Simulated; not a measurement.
# SnO: band-structure calculation (part 2 of 2)

The same run, continued: SnO (slab, 4 atoms in the cell); DFT PBE+D3(BJ), spin-orbit coupling, plane waves, PAW; cutoff 420 eV, 6×6×1 k-mesh, Gaussian smearing of 0.02 eV. The structure derives from an entry of the Crystallography Open Database.

Geometry of the input (Å; fractional positions):
```
3.8207  0.0000  0.0000
-0.0000  3.8207  0.0000
0.0000  0.0000  30.6344
Sn 0.9999  0.9999  0.4614
O  0.9999  0.4999  0.5000
O  0.4999  0.9999  0.5000
Sn 0.4998  0.4998  0.5386
```

**Output, continued**
```
  site 1: m = (+0.0000, +0.0000, +0.0000) μB, |m| = 0.0000 μB  (R = 0.93 Å)
  site 2: m = (+0.0000, +0.0000, +0.0000) μB, |m| = 0.0000 μB  (R = 0.93 Å)
  site 3: m = (+0.0000, +0.0000, +0.0000) μB, |m| = 0.0000 μB  (R = 0.93 Å)
Free energy (F): -13188.069787 eV
Harris-Foulkes:  -13188.069787 eV  (|F-HF|=1.04e-9)
Internal energy: -13188.069787 eV  (E = F + TS)
E sigma→0 (E₀):  -13188.069787 eV
Fermi energy:    -3.863006 eV
--- Per-component energies (eV) ---
  E_band       = -741.589660
  E_kinetic    = 722.499922
  E_local      = -66105.583493  (includes V_loc(G=0)·N_el)
  E_nonlocal   = 32.095604
  E_hartree    = 32884.455281
  E_xc         = -912.899511
  E_vxc        = -379.700096  (∫ρ·V_xc dr)
  E_paw        = -8591.926714  (= ΣΔE_a)
  E_vpaw       = -779.815102  (= ΣTr[D̂ρ^β])
  E_aug_tail   = 0.004805  (compensation charges beyond the density's cutoff)
  E_ewald      = 28783.832582
  E_disp       = -0.548262  (pairwise vdW)
  E_smearing   = -0.000000  (= −TS)
  E_closure    = 0.000000  (closes the sum)
  Σ components = -13188.069787   (vs F -13188.069787, Δ=0.00e0)
--- Forces (eV/Å), atoms counted from 1 ---
  atom   1  Sn    -0.00000000     0.00000000    -0.00093562
  atom   2  O     -0.00000000     0.00000000     0.00000000
  atom   3  O     -0.00000000     0.00000000    -0.00000000
  atom   4  Sn    -0.00000000    -0.00000000     0.00093562
  max |Σ_I F_I| component: 5.34e-26 eV/Å
--- 2D stress c σ (N/m, compression-positive) ---
       -0.031547       0.000000       0.000000
        0.000000      -0.031547       0.000000
        0.000000       0.000000       0.000000
  P = ½ c Tr σ = -0.0315 N/m
--- Band table (eV; the first three rows and the last of 10) ---
  k-point 0: bands = ["-26.3364", "-26.3364", "-26.1977", "-26.1977", "-26.1520", "-26.1520", "-26.1183", "-26.1183", "-25.3620", "-25.3620", "-25.1780", "-25.1780", "-25.1496", "-25.1496", "-25.1096", "-25.1096", "-25.0902", "-25.0902", "-25.0801", "-25.0801", "-24.0526", "-24.0526", "-21.5482", "-21.5482", "-12.2918", "-12.2918", "-10.1003", "-10.1003", "-10.0100", "-10.0100", "-9.1076", "-9.1076", "-7.4725", "-7.4725", "-7.1084", "-7.1084", "-7.0315", "-7.0315", "-5.4590", "-5.4590", "-2.2960", "-2.2960", "-2.2154", "-2.2154", "-0.2187", "-0.2187", "-0.0644", "-0.0644"]
  k-point 1: bands = ["-26.3319", "-26.3319", "-26.1955", "-26.1955", "-26.1533", "-26.1533", "-26.1315", "-26.1315", "-25.3683", "-25.3683", "-25.1804", "-25.1804", "-25.1536", "-25.1536", "-25.1416", "-25.1416", "-25.0927", "-25.0927", "-25.0843", "-25.0843", "-23.8284", "-23.8284", "-21.6774", "-21.6774", "-12.2241", "-12.2241", "-10.0504", "-10.0504", "-9.8727", "-9.8727", "-9.4742", "-9.4742", "-7.7494", "-7.7494", "-7.3094", "-7.3094", "-7.0074", "-7.0074", "-5.4283", "-5.4283", "-1.7167", "-1.7167", "-1.6867 (-1.6867°)", "-1.6867 (-1.6867°)", "-0.8083", "-0.8083", "0.1210", "0.1210"]
  k-point 2: bands = ["-26.3109", "-26.3109", "-26.2137", "-26.2137", "-26.1586", "-26.1586", "-26.1524", "-26.1524", "-25.3568", "-25.3568", "-25.2464", "-25.2464", "-25.1554", "-25.1554", "-25.1507", "-25.1507", "-25.0882", "-25.0882", "-25.0791", "-25.0791", "-23.2967", "-23.2967", "-22.0633", "-22.0633", "-11.9760", "-11.9760", "-10.4474", "-10.4474", "-9.7675", "-9.7675", "-9.3945", "-9.3945", "-8.2956", "-8.2956", "-7.9213", "-7.9213", "-6.6520", "-6.6520", "-5.4756", "-5.4756", "-1.8732", "-1.8732", "-1.5629", "-1.5629", "-0.4927", "-0.4927", "-0.0951", "-0.0951"]
  k-point 9: bands = ["-26.2863", "-26.2863", "-26.2863", "-26.2863", "-26.1494", "-26.1494", "-26.1494", "-26.1494", "-25.3266", "-25.3266", "-25.3266", "-25.3266", "-25.1439", "-25.1439", "-25.1439", "-25.1439", "-25.0621", "-25.0621", "-25.0621", "-25.0621", "-22.4020", "-22.4020", "-22.4020", "-22.4020", "-12.8595", "-12.8595", "-12.8595", "-12.8595", "-9.2568", "-9.2568", "-9.2568", "-9.2568", "-6.4226", "-6.4226", "-6.4226", "-6.4226", "-6.0821", "-6.0821", "-6.0821", "-6.0821", "-2.2995", "-2.2995", "-2.2995", "-2.2995", "-0.1766", "-0.1766", "-0.1766", "-0.1766"]
  ° read free of the cell's end (the report's vacuum.weakly_bound_levels)
--- Löwdin populations: 4 sites ---
  site symbol       q [e]
     0     Sn     13.1717
     1      O      6.7627
     2      O      6.7627
     3     Sn     13.1717
  spilling = 0.003280 (of n_electrons = 40.000000)
```

**File populations.tsv**
```
# site	symbol	l	j	q
# orbitals = lowdin
# n_electrons = 40.000000
# spilling = 0.003280
0	Sn	0_5S	0.5	1.680291
0	Sn	1_5P	0.5	0.531463
0	Sn	1_5P	1.5	0.965109
0	Sn	2_4D	1.5	3.998059
0	Sn	2_4D	2.5	5.996749
1	O	0_2S	0.5	1.780985
1	O	1_2P	0.5	1.667342
1	O	1_2P	1.5	3.314412
2	O	0_2S	0.5	1.780985
2	O	1_2P	0.5	1.667342
2	O	1_2P	1.5	3.314412
3	Sn	0_5S	0.5	1.680291
3	Sn	1_5P	0.5	0.531463
3	Sn	1_5P	1.5	0.965109
3	Sn	2_4D	1.5	3.998059
3	Sn	2_4D	2.5	5.996749
```

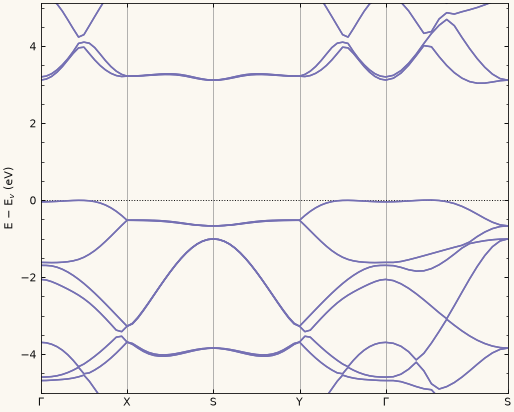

Figure 1. Band structure along Γ–X–S–Y–Γ–S, with energies from the valence-band top. There is a gap of 3.04 eV on this path, indirect, from between Γ and S to between Γ and S.

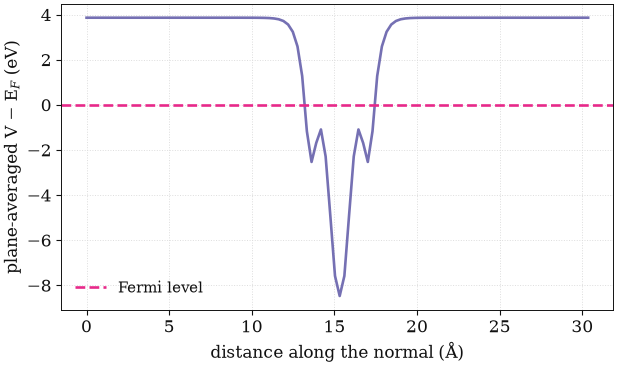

Figure 2. Plane average of the electrostatic potential energy of an electron across the cell, from the Fermi level. The vacuum level lies 3.86 eV above the Fermi level.

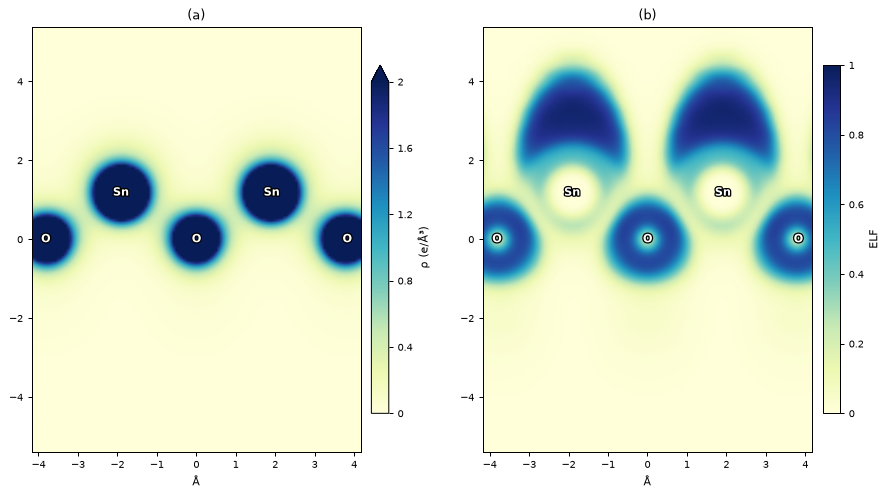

Figure 3. (a) valence pseudo-density; (b) ELF on the (010) plane of the calculation cell, a cut from vacuum to vacuum. Atoms in the plane: O and Sn. Sn–O (2.25 Å): the density is about 0.45 e/Å³ at the midpoint; the ELF is about 0.20 at the midpoint. The density dies away to nearly zero in the vacuum. The fields are those of the smooth PAW valence density.

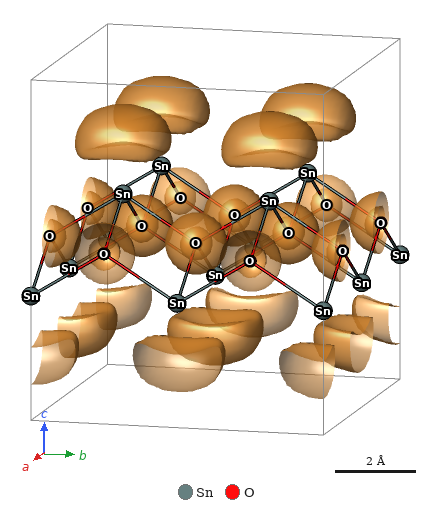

Figure 4. Isosurface of the electron localisation function at 0.75 (orange), seen slightly off an axis. Core shells and regions of very low density are left out. Sticks mark near contacts. Profiles from the grid: Sn–O (2.25 Å): the ELF is about 0.20 at the midpoint.

**Results in brief**

```csv
quantity,value
outcome,converged
electrons treated,40
free energy,−13188.0698 eV
"vacuum level above the Fermi level, top face",3.86 eV
"vacuum level above the Fermi level, bottom face",3.86 eV
Fermi energy,−3.863 eV
gap on the k-point mesh,3.10 eV
gap on the band path,3.04 eV
net moment of the cell,0.00 μB
integrated absolute moment,0.00 μB
vacuum level above the Fermi level (upper face),3.86 eV
largest force (length of the vector),0.001 eV/Å
wall time,57 s (CPU time 1.9 min)
peak memory,2.1 GiB
```

**Remarks**

The program warns: the structure was made exactly symmetric; the exchange-correlation potential is rough where the density is thin.

Hardware: 2 threads of AMD EPYC 9R45 (Zen 5). The host was shared, and the program was a development build.
